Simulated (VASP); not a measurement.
## Energy of TiTeSe along an even scaling of the cell

System: TiTeSe (3 atoms in the cell).
Method: Kohn-Sham DFT of a periodic cell, PBE, VASP PAW PBE potentials, recommended, no spin polarisation (VASP 6.6.1).

The 7 runs differ only in the geometry, by an even scaling of the cell at fixed fractional positions. The structure derives from a Materials Project entry.

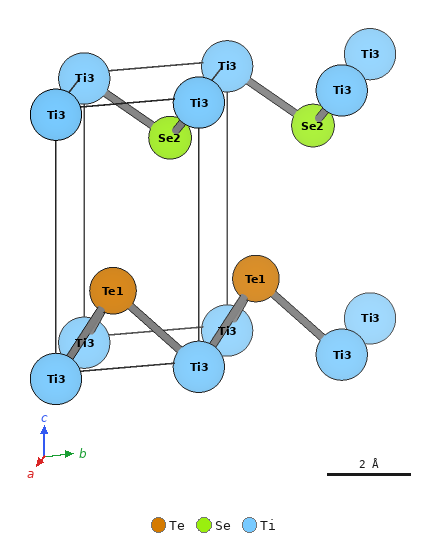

Figure 1. The structure of run 4 (ball-and-stick view of the cell of the calculation, repeated 1 × 2 × 1, seen slightly off an axis; atoms are numbered from 1 in the order of the input).

### INCAR of run 4
```
ALGO = Normal ; EDIFF = 1E-7
ENCUT = 520 ; GGA = PE
ISIF = 2 ; ISMEAR = -1
LASPH = True ; LCHARG = True
LELF = True ; LREAL = False
LVHAR = True ; LWAVE = False
NBANDS = 19 ; NELM = 60
PREC = Accurate ; SIGMA = 0.05
```

### KPOINTS of run 4
```
k-points
0
Gamma
  8 8 4
```

### POSCAR of run 4
```
TiTeSe
1.0
    3.6851279116      0.0000000000      0.0000000000
   -1.8425639558      3.1914143876      0.0000000000
    0.0000000000      0.0000000000      6.6347506049
Te Se Ti
1 1 1
Direct
    0.6666666667      0.3333333333      0.2516679400
    0.3333333333      0.6666666667      0.7696176800
    0.0000000000      0.0000000000      0.9787153900
```

Command:
```bash
cat potpaw_PBE.64/Te/POTCAR potpaw_PBE.64/Se/POTCAR potpaw_PBE.64/Ti_sv/POTCAR > POTCAR
mpirun -np 1 vasp_std > vasp.out
```

Lattice vectors (Å) and fractional positions of run 4:
```
   3.685128    0.000000    0.000000
  -1.842564    3.191414    0.000000
   0.000000    0.000000    6.634751
Te  0.666667  0.333333  0.251668
Se  0.333333  0.666667  0.769618
Ti  0.000000  0.000000  0.978715
```

Run 3 has the same physical settings and fractional positions; its lattice vectors (Å) are:
```
   3.660395    0.000000    0.000000
  -1.830197    3.169995    0.000000
   0.000000    0.000000    6.590221
```

### Results, with one run withheld

| run | volume per atom (Å³) | free energy per atom, from the lowest run given (meV) | pressure (GPa) |
| --- | --- | --- | --- |
| 1 | 24.449 | 26.38 | 5.16 |
| 2 | 24.970 | 12.41 | 3.42 |
| 3 | 25.490 | ? | ? |
| 4 | 26.010 | 0.00 | 0.46 |
| 5 | 26.530 | 0.58 | −0.82 |
| 6 | 27.050 | 5.09 | −1.98 |
| 7 | 27.571 | 13.17 | −3.01 |

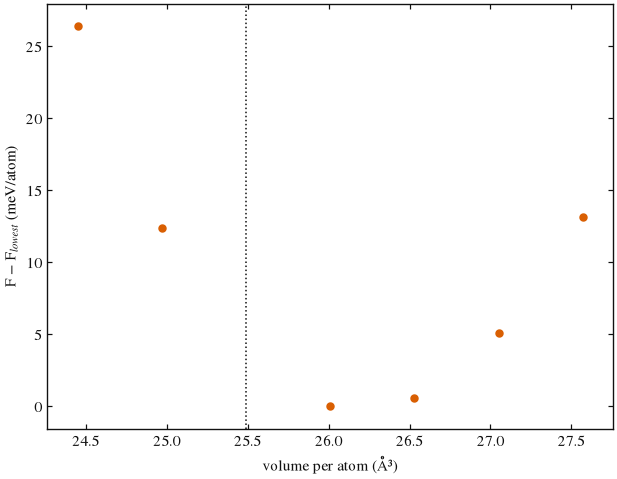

Figure 2. Free energy per atom of the runs given; the dotted line marks run 3.

What should run 3 give?

A cubic polynomial in V^(−2/3) (the Birch–Murnaghan form), fitted to the 6 runs given, misses them by at most 0.01 meV per atom. With x = V^(−2/3) − 0.11377 Å⁻², it reads F = −0.11705 + 744.87 x + 9.3284e+05 x² + 3.3864e+05 x³ (meV per atom). At run 3 it gives 3.80 meV per atom, and the run itself gives 3.79. The slope of the fit gives a pressure −dF/dV of 1.88 GPa there, and the run prints 1.86 GPa. The fit has its minimum at 26.197 Å³ per atom, where V d²F/dV² gives 65.2 GPa. Cell shape and fractional positions are held, so this is the stiffness under even scaling; the relaxed bulk modulus wasn't computed and can be far lower in a crystal of layers, chains or molecules like this one.

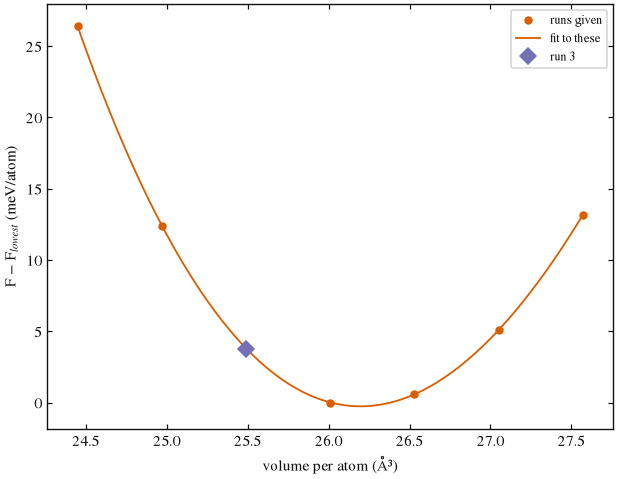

Figure 3. The fit and the withheld run.

### OSZICAR and lines of OUTCAR (run 3)
```
N       E                     dE             d eps       ncg     rms          rms(c)
DAV:   1     0.190191249793E+03    0.19019E+03   -0.10581E+04  1330   0.122E+03
DAV:   2    -0.568763543738E-01   -0.19025E+03   -0.18411E+03  1398   0.309E+02
DAV:   3    -0.191285671165E+02   -0.19072E+02   -0.18690E+02  2132   0.912E+01
DAV:   4    -0.197907295681E+02   -0.66216E+00   -0.65901E+00  1733   0.161E+01
DAV:   5    -0.198170685509E+02   -0.26339E-01   -0.26329E-01  1907   0.289E+00    0.123E+01
DAV:   6    -0.191546353113E+02    0.66243E+00   -0.35257E+01  1433   0.395E+01    0.127E+01
DAV:   7    -0.174959599532E+02    0.16587E+01   -0.25810E+01  1664   0.312E+01    0.514E+00
DAV:   8    -0.172351439951E+02    0.26082E+00   -0.17150E+00  1567   0.953E+00    0.150E+00
DAV:   9    -0.172519419574E+02   -0.16798E-01   -0.12108E-01  1680   0.218E+00    0.135E+00
DAV:  10    -0.172369052397E+02    0.15037E-01   -0.15069E-01  1531   0.272E+00    0.542E-01
DAV:  11    -0.172378861754E+02   -0.98094E-03   -0.22883E-02  1511   0.112E+00    0.344E-01
DAV:  12    -0.172366654656E+02    0.12207E-02   -0.88969E-03  1523   0.657E-01    0.138E-01
DAV:  13    -0.172366459874E+02    0.19478E-04   -0.30349E-04  1498   0.147E-01    0.318E-02
DAV:  14    -0.172366503721E+02   -0.43847E-05   -0.36493E-05  1735   0.417E-02    0.246E-02
DAV:  15    -0.172366469485E+02    0.34236E-05   -0.19582E-05  1577   0.347E-02    0.824E-03
DAV:  16    -0.172366469669E+02   -0.18394E-07   -0.16252E-06  1566   0.748E-03    0.376E-03
DAV:  17    -0.172366470512E+02   -0.84245E-07   -0.41003E-08   944   0.153E-03
   1 F= -.17236647E+02 E0= -.17232154E+02  d E =-.898675E-02
[... from OUTCAR:]
  free energy    TOTEN  =       -17.23664705 eV
  energy without entropy =      -17.22766031  energy(sigma->0) =      -17.23215368
 E-fermi :   5.4212     XC(G=0):  -9.5829     alpha+bet :-11.1690
  free  energy   TOTEN  =       -17.2366470512 eV
  energy  without entropy=      -17.2276603059  energy(sigma->0) =      -17.23215368
```

Wall time of the runs with 3 atoms in the input: PBE equation of state (6 runs), 44 to 65 s each; PBE single point, 54 s. They ran on one MPI rank of Intel Xeon Platinum 8488C (Sapphire Rapids). This isn't a like-for-like benchmark. The hosts were shared, so the times are rough.
